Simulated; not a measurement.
System: AlNi₃ (space group Pm-3m).

Computed with an electronic-structure code: plane-wave DFT, collinear spins; energies at scaled volumes of the given cell, shape and fractions fixed, counted from the fit's minimum, third-order Birch-Murnaghan fit. All runs: collinear spin.

```csv
setting,value
k mesh,8×8×8
occupations,Fermi–Dirac
smearing width,0.05 eV
potentials,built-in PAW
```

Settings that differ: r2SCAN: density cutoff 2000 eV, wave cutoff 500 eV; LDA: density cutoff 1680 eV, wave cutoff 420 eV; PBEsol: density cutoff 1680 eV, wave cutoff 420 eV; PBE: density cutoff 1680 eV, wave cutoff 420 eV.

Predict the pressure against volume, with one curve for each functional. The cases: r2SCAN; LDA; PBEsol; PBE.

The fitted equilibrium volumes, smallest first, are LDA 10.541, PBEsol 10.897, r2SCAN 10.960, PBE 11.346 Å³/atom. The fitted bulk moduli, smallest first, are PBE 181.7, r2SCAN 202.1, PBEsol 203.0, LDA 221.4 GPa. For r2SCAN, the pressure falls from 15.10 GPa at volume 10.28 Å³/atom to −9.90 GPa at 11.59 Å³/atom, and changes sign near 10.96 Å³/atom. For LDA, the pressure falls from 5.96 GPa at volume 10.28 Å³/atom to −16.86 GPa at 11.59 Å³/atom, and changes sign near 10.54 Å³/atom. For PBEsol, the pressure falls from 13.60 GPa at volume 10.28 Å³/atom to −10.85 GPa at 11.59 Å³/atom, and changes sign near 10.90 Å³/atom.

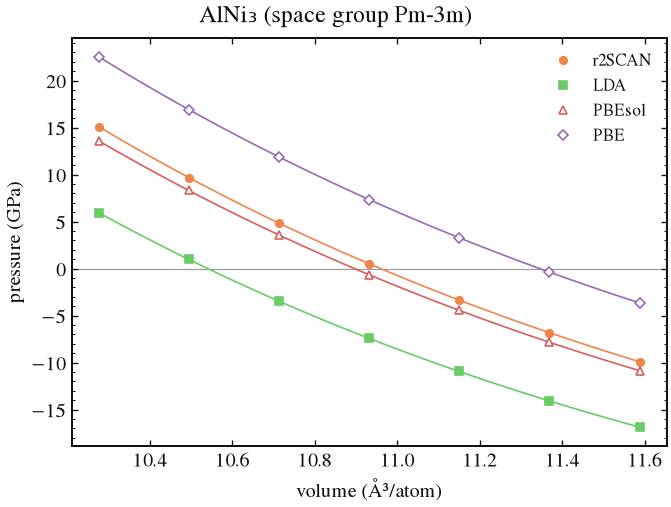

Note: state may lie high (r2SCAN).

Run times: 32 timed runs behind this (inputs of 4 atoms) took 5.8 s to 2.2 min of wall time each (median 8.7 s), on 1 to 2 threads of AMD EPYC 7R43 (Zen 3) or Intel Xeon at 2.3 GHz. For example: PBE single point (7 runs), 5.8 to 9.2 s each on 2 threads; r2SCAN equation of state, 2.2 min on 2 threads. This isn't a like-for-like benchmark. The hosts were shared, so the times are rough. The program was a development build.
